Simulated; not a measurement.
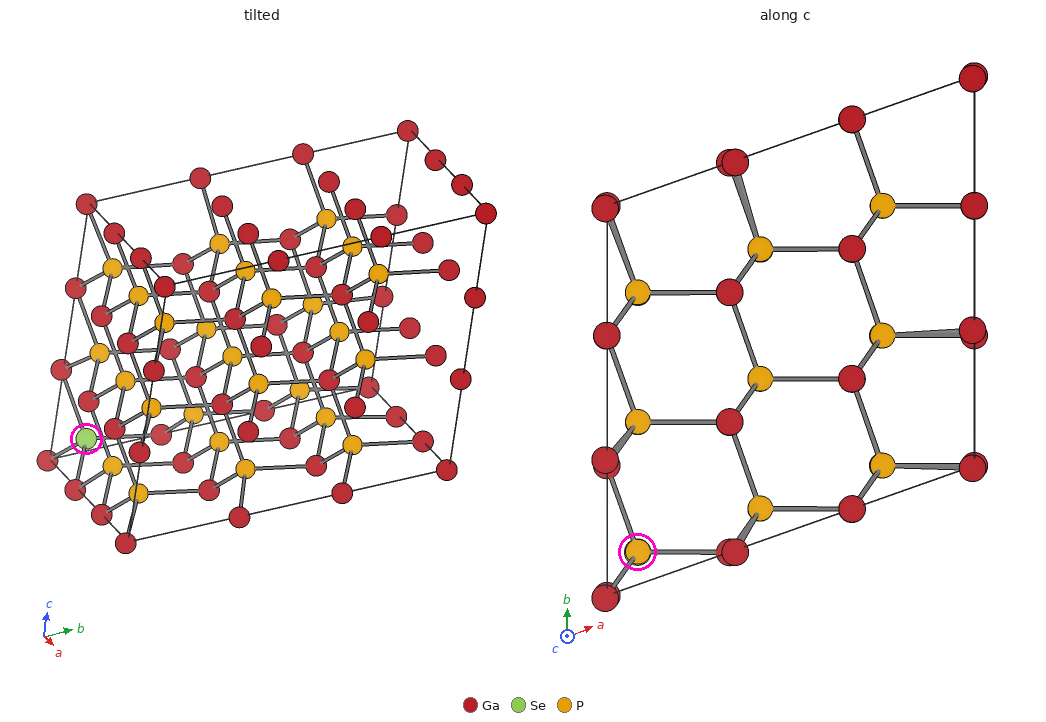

Ball-and-stick drawing of the structure, looking slightly off an axis and along the c axis. Atoms at the boundary of the simulation cell (the box) are drawn once for each face, edge or corner they touch.

Sticks mark Ga–P up to 2.97 Å, Ga–Se up to 3.15 Å (cut-off distances).

The composition is Ga₂₇P₂₆Se.

What are the neighbours of P?

Each P has four Ga in a tetrahedral arrangement.

Name the atom inside the ring and give its neighbours.

It is the only selenium atom in the cell, bonded to four Ga in a tetrahedral arrangement.

How far does the bonding extend?

The bonds build a three-dimensional framework.

The structure was taken from a structure as deposited in the Crystallography Open Database, repeated into a supercell with a point defect put in. The atoms were relaxed in a fixed cell with DFT, PBE, plane-wave PAW, scalar-relativistic.

Run time: the run behind this (54 atoms in its input) took 3.6 min of wall time on 4 threads of Arm Neoverse V2, with a peak memory of 6.7 GiB. The host was shared with other jobs. The program was a development build.
